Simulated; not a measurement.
**SiO₂: geometry relaxation (part 2 of 2)**

Continued. System: SiO₂ (Fddd, 12 atoms in the cell). Method: DFT r2SCAN, scalar-relativistic, plane waves, PAW, no spin polarisation; cutoff 500 eV, 6×6×6 k-mesh, Gaussian smearing of 0.02 eV. The structure derives from a Materials Project entry.

Geometry of the input (Å; fractional positions):
```
0.0000  4.7163  7.3628
2.3596  0.0000  7.3628
2.3596  4.7163  0.0000
Si 0.5632  0.5632  0.9368
Si 0.3132  0.3132  0.6868
Si 0.6868  0.6868  0.3132
Si 0.9368  0.9368  0.5632
O  0.6250  0.1250  0.6250
O  0.6250  0.6250  0.1250
O  0.6250  0.6250  0.6250
O  0.1250  0.6250  0.6250
O  0.1866  0.8134  0.1866
O  0.8134  0.1866  0.8134
O  0.4366  0.0634  0.4366
O  0.0634  0.4366  0.0634
```

Output, continued
```
--- Forces (eV/Å), atoms counted from 1 ---
  atom   1  Si     0.00000000    -0.00000000    -0.00043236
  atom   2  Si    -0.00000000     0.00000000    -0.00043236
  atom   3  Si    -0.00000000     0.00000000     0.00043236
  atom   4  Si     0.00000000     0.00000000     0.00043236
  atom   5  O      0.00000000     0.00000000     0.00000000
  atom   6  O     -0.00000000     0.00000000     0.00000000
  atom   7  O     -0.00000000     0.00000000     0.00000000
  atom   8  O      0.00000000     0.00000000     0.00000000
  atom   9  O      0.00000000    -0.00004335     0.00000000
  atom  10  O      0.00000000     0.00004335     0.00000000
  atom  11  O      0.00000000    -0.00004335    -0.00000000
  atom  12  O     -0.00000000     0.00004335    -0.00000000
  max |Σ_I F_I| component: 8.13e-19 eV/Å
--- Stress (GPa, compression-positive) ---
        0.006245       0.000000      -0.000000
        0.000000       0.002937      -0.000000
       -0.000000      -0.000000       0.004389
  P = ⅓ Tr σ = 0.0045 GPa (0.045 kbar)
--- Band table (eV; the first three rows and the last of 46) ---
  k-point 0: bands = ["-19.0456", "-18.1319", "-18.1004", "-17.0751", "-17.0356", "-16.9303", "-16.8952", "-16.8868", "-8.3287", "-6.5187", "-5.5770", "-4.6287", "-4.4723", "-4.0802", "-3.8468", "-3.6144", "-1.8456", "-1.3113", "-1.3017", "-1.2943", "-1.0755", "-0.8505", "-0.7654", "-0.4360", "-0.4072", "-0.2900", "0.1642", "0.5868", "0.7213", "0.9065", "1.3146", "1.3480", "7.7487", "10.5428", "10.5499", "10.8186", "10.8795", "12.1116", "12.4284", "12.7413", "13.5694", "14.0788", "14.2115", "14.6732"]
  k-point 1: bands = ["-18.9543", "-18.2311", "-17.9744", "-17.1508", "-17.0521", "-16.9588", "-16.9269", "-16.9160", "-8.0895", "-6.6413", "-5.6664", "-4.5540", "-4.3062", "-4.0858", "-3.9360", "-3.6516", "-1.8735", "-1.6495", "-1.2615", "-1.2446", "-0.9293", "-0.7420", "-0.6443", "-0.5234", "-0.4327", "-0.3541", "0.2924", "0.5557", "0.6483", "0.9227", "1.1977", "1.2670", "8.2078", "10.7765", "10.8256", "10.9099", "11.2322", "12.0229", "12.3918", "12.9045", "13.0446", "13.5246", "13.7902", "14.2852"]
  k-point 2: bands = ["-18.7194", "-18.2677", "-17.9155", "-17.4248", "-17.0639", "-16.9898", "-16.9659", "-16.9379", "-7.6057", "-6.7213", "-5.8514", "-4.6190", "-4.3721", "-3.9573", "-3.8416", "-3.6652", "-1.9186", "-1.8468", "-1.3631", "-1.1701", "-1.0794", "-0.8553", "-0.5894", "-0.4759", "-0.3696", "0.0354", "0.2624", "0.4374", "0.6238", "0.9444", "1.0638", "1.0900", "9.3004", "11.1118", "11.3257", "11.4887", "11.6535", "11.8969", "12.3426", "12.4579", "12.6976", "13.0966", "13.7610", "14.1328"]
  k-point 45: bands = ["-18.7911", "-18.7911", "-17.3176", "-17.3176", "-17.0558", "-17.0558", "-16.8907", "-16.8907", "-7.6689", "-7.6689", "-4.5676", "-4.5676", "-4.4703", "-4.4703", "-3.8681", "-3.8681", "-1.6264", "-1.6264", "-1.0293", "-1.0293", "-0.9208", "-0.9208", "-0.7557", "-0.7557", "-0.4264", "-0.4264", "0.5517", "0.5517", "0.7292", "0.7292", "1.1909", "1.1909", "8.9201", "8.9201", "10.9808", "10.9808", "11.5145", "11.5145", "12.5347", "12.5347", "13.3678", "13.3678", "14.5763", "14.5763"]
--- Relaxed structure (4 steps of the walk, 4 accepted, 1 SCFs on fresh bases) ---
  F+E_penalty+E_count = -7120.21021696 eV   max|allowed force component| = 4.324e-4 eV/Å   (the final SCF, on the basis selected at the relaxed cell)
  cell:  # Å, volume = 163.7875 Å³
    - [2.5611132468774565e-19, 4.71679195009227, 7.365604491537262]
    - [2.357195435506932, -1.8819442189478274e-33, 7.365604491537262]
    - [2.357195435506932, 4.71679195009227, 8.20771108051473e-20]
  atoms:
    - { symbol: Si, position: [0.5631505054467472, 0.5631505054467474, 0.9368494945532527] }
    - { symbol: Si, position: [0.3131505054467472, 0.3131505054467472, 0.6868494945532528] }
    - { symbol: Si, position: [0.6868494945532526, 0.6868494945532526, 0.3131505054467474] }
    - { symbol: Si, position: [0.9368494945532525, 0.9368494945532527, 0.5631505054467474] }
    - { symbol: O, position: [0.625, 0.12499999999999983, 0.625] }
    - { symbol: O, position: [0.625, 0.625, 0.125] }
    - { symbol: O, position: [0.6250000000000001, 0.6249999999999999, 0.625] }
    - { symbol: O, position: [0.12499999999999994, 0.625, 0.625] }
    - { symbol: O, position: [0.18622143716603723, 0.8137785628339627, 0.1862214371660374] }
    - { symbol: O, position: [0.8137785628339627, 0.18622143716603717, 0.8137785628339627] }
    - { symbol: O, position: [0.43622143716603734, 0.06377856283396263, 0.43622143716603734] }
    - { symbol: O, position: [0.06377856283396269, 0.43622143716603723, 0.06377856283396274] }
```

Trajectory as extended XYZ (Å, eV, eV/Å), 5 frames, from step=1 to step=5
```
12
Lattice="0.0000 4.7163 7.3628 2.3596 0.0000 7.3628 2.3596 4.7163 0.0000" Properties=species:S:1:pos:R:3:forces:R:3 step=1 energy=-7120.20984 pressure_GPa=0.08
Si    3.5394    7.0744    8.2939    0.0000   0.0000  -0.0655
Si    2.3596    4.7163    4.6125    0.0000   0.0000  -0.0655
Si    2.3596    4.7163   10.1131    0.0000   0.0000   0.0655
Si    3.5394    7.0744   13.7944    0.0000   0.0000   0.0655
O     1.7697    5.8953    5.5221    0.0000   0.0000   0.0000
O     1.7697    3.5372    9.2035    0.0000   0.0000   0.0000
O     2.9495    5.8953    9.2035    0.0000   0.0000   0.0000
O     2.9495    3.5372    5.5221    0.0000   0.0000   0.0000
O     2.3596    1.7597    7.3628    0.0000  -0.0208   0.0000
O     2.3596    7.6728    7.3628    0.0000   0.0208   0.0000
O     1.1798    4.1179    3.6814    0.0000  -0.0208   0.0000
O     1.1798    0.5984    3.6814    0.0000   0.0208   0.0000
12
Lattice="0.0000 4.7165 7.3640 2.3591 0.0000 7.3640 2.3591 4.7165 0.0000" Properties=species:S:1:pos:R:3:forces:R:3 step=2 energy=-7120.21002 pressure_GPa=0.05
Si    3.5386    7.0747    8.2949    0.0000   0.0000  -0.0384
Si    2.3591    4.7165    4.6128    0.0000   0.0000  -0.0384
Si    2.3591    4.7165   10.1152    0.0000   0.0000   0.0384
Si    3.5386    7.0747   13.7973    0.0000   0.0000   0.0384
O     1.7693    5.8956    5.5230    0.0000   0.0000   0.0000
O     1.7693    3.5374    9.2050    0.0000   0.0000   0.0000
O     2.9488    5.8956    9.2050    0.0000   0.0000   0.0000
O     2.9488    3.5374    5.5230    0.0000   0.0000   0.0000
O     2.3591    1.7592    7.3640    0.0000  -0.0184   0.0000
O     2.3591    7.6737    7.3640    0.0000   0.0184   0.0000
O     1.1795    4.1175    3.6820    0.0000  -0.0184   0.0000
O     1.1795    0.5990    3.6820    0.0000   0.0184   0.0000
12
Lattice="0.0000 4.7161 7.3666 2.3576 0.0000 7.3666 2.3576 4.7161 0.0000" Properties=species:S:1:pos:R:3:forces:R:3 step=3 energy=-7120.21023 pressure_GPa=0.00
Si    3.5364    7.0742    8.2969    0.0000   0.0000   0.0071
Si    2.3576    4.7161    4.6135    0.0000   0.0000   0.0071
Si    2.3576    4.7161   10.1197    0.0000   0.0000  -0.0071
Si    3.5364    7.0742   13.8030    0.0000   0.0000  -0.0071
O     1.7682    5.8952    5.5250    0.0000   0.0000   0.0000
O     1.7682    3.5371    9.2083    0.0000   0.0000   0.0000
O     2.9470    5.8952    9.2083    0.0000   0.0000   0.0000
O     2.9470    3.5371    5.5250    0.0000   0.0000   0.0000
O     2.3576    1.7570    7.3666    0.0000  -0.0060   0.0000
O     2.3576    7.6752    7.3666    0.0000   0.0060   0.0000
O     1.1788    4.1151    3.6833    0.0000  -0.0060   0.0000
O     1.1788    0.6010    3.6833    0.0000   0.0060   0.0000
12
Lattice="0.0000 4.7168 7.3656 2.3572 0.0000 7.3656 2.3572 4.7168 0.0000" Properties=species:S:1:pos:R:3:forces:R:3 step=4 energy=-7120.21025 pressure_GPa=0.00
Si    3.5358    7.0752    8.2959    0.0000   0.0000  -0.0004
Si    2.3572    4.7168    4.6131    0.0000   0.0000  -0.0004
Si    2.3572    4.7168   10.1181    0.0000   0.0000   0.0004
Si    3.5358    7.0752   13.8009    0.0000   0.0000   0.0004
O     1.7679    5.8960    5.5242    0.0000   0.0000   0.0000
O     1.7679    3.5376    9.2070    0.0000   0.0000   0.0000
O     2.9465    5.8960    9.2070    0.0000   0.0000   0.0000
O     2.9465    3.5376    5.5242    0.0000   0.0000   0.0000
O     2.3572    1.7567    7.3656    0.0000   0.0000   0.0000
O     2.3572    7.6768    7.3656    0.0000   0.0000   0.0000
O     1.1786    4.1151    3.6828    0.0000   0.0000   0.0000
O     1.1786    0.6017    3.6828    0.0000   0.0000   0.0000
12
Lattice="0.0000 4.7168 7.3656 2.3572 0.0000 7.3656 2.3572 4.7168 0.0000" Properties=species:S:1:pos:R:3:forces:R:3 step=5 energy=-7120.21022 pressure_GPa=0.00
Si    3.5358    7.0752    8.2959    0.0000   0.0000  -0.0004
Si    2.3572    4.7168    4.6131    0.0000   0.0000  -0.0004
Si    2.3572    4.7168   10.1181    0.0000   0.0000   0.0004
Si    3.5358    7.0752   13.8009    0.0000   0.0000   0.0004
O     1.7679    5.8960    5.5242    0.0000   0.0000   0.0000
O     1.7679    3.5376    9.2070    0.0000   0.0000   0.0000
O     2.9465    5.8960    9.2070    0.0000   0.0000   0.0000
O     2.9465    3.5376    5.5242    0.0000   0.0000   0.0000
O     2.3572    1.7567    7.3656    0.0000   0.0000   0.0000
O     2.3572    7.6768    7.3656    0.0000   0.0000   0.0000
O     1.1786    4.1151    3.6828    0.0000   0.0000   0.0000
O     1.1786    0.6017    3.6828    0.0000   0.0000   0.0000
```

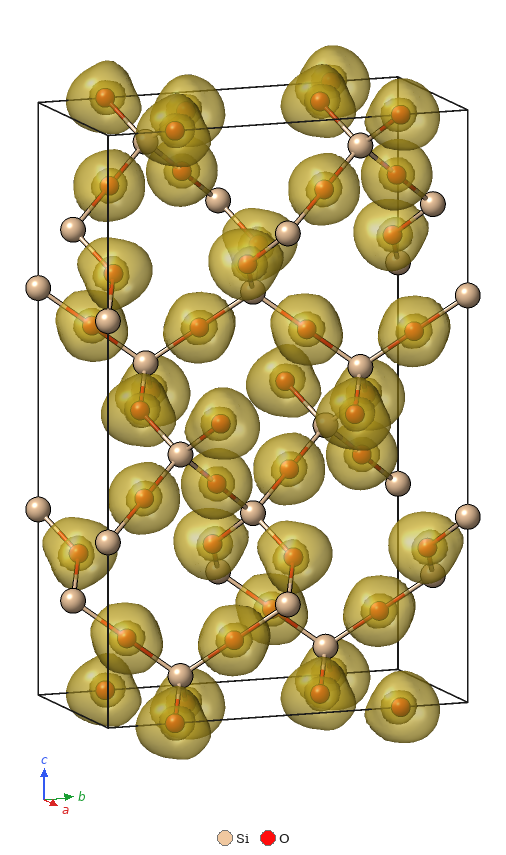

Figure 1. Isosurface of the ELF at 0.75 (yellow), seen slightly off an axis. Only the valence region is drawn (cores and ρ < 0.01 e/Å³ removed). Sticks mark near contacts. The outline is the cell set on symmetry axes. The fields are those of the smooth PAW valence density.

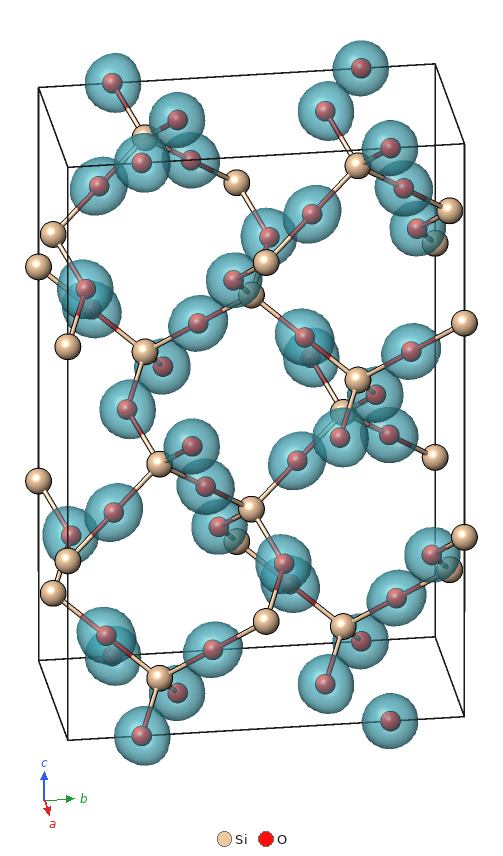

Figure 2. Isosurface of the valence charge density (pseudo) at 1.5 e/Å³ (cyan), seen at an oblique angle. Sticks mark near contacts. The outline is the cell set on symmetry axes. At this value the density breaks into separate islands; it holds about 50 % of the electrons treated as valence. It is pinched off along the Si–O (1.60 Å) contacts. On the grid the lowest density along these lines, outside the cores, is 1.1 e/Å³ (Si–O, 1.60 Å).

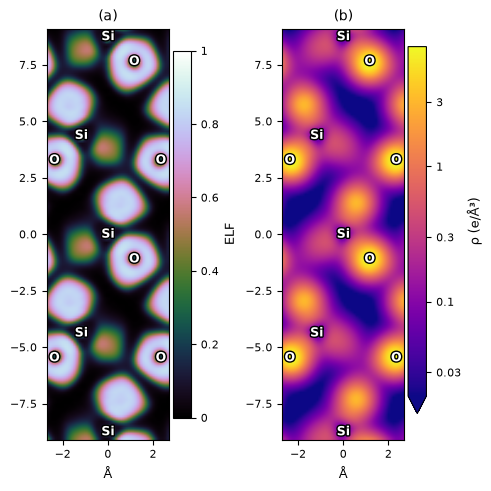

Figure 3. (a) ELF; (b) valence charge density (pseudo) on the (011̄) plane of the conventional cell. Away from the nuclei the density in this plane falls to 0.009 e/Å³ at its lowest.

Summary

```csv
quantity,value
outcome,converged
space group (tolerance 0.01 Å),Fddd (70)
electrons treated,64
free energy,−7120.2102 eV
Fermi energy,4.548 eV
gap on the k-point mesh,6.40 eV
pressure,0.00 GPa
final volume,163.79 Å³
largest force (length of the vector) at the end,under 0.001 eV/Å
final cell,"a = 8.746 Å, b = 7.734 Å, c = 5.273 Å, α = 82.17°, β = 61.16°, γ = 36.67°"
wall time,1.9 min (CPU time 3.8 min)
peak memory,1.3 GiB
```
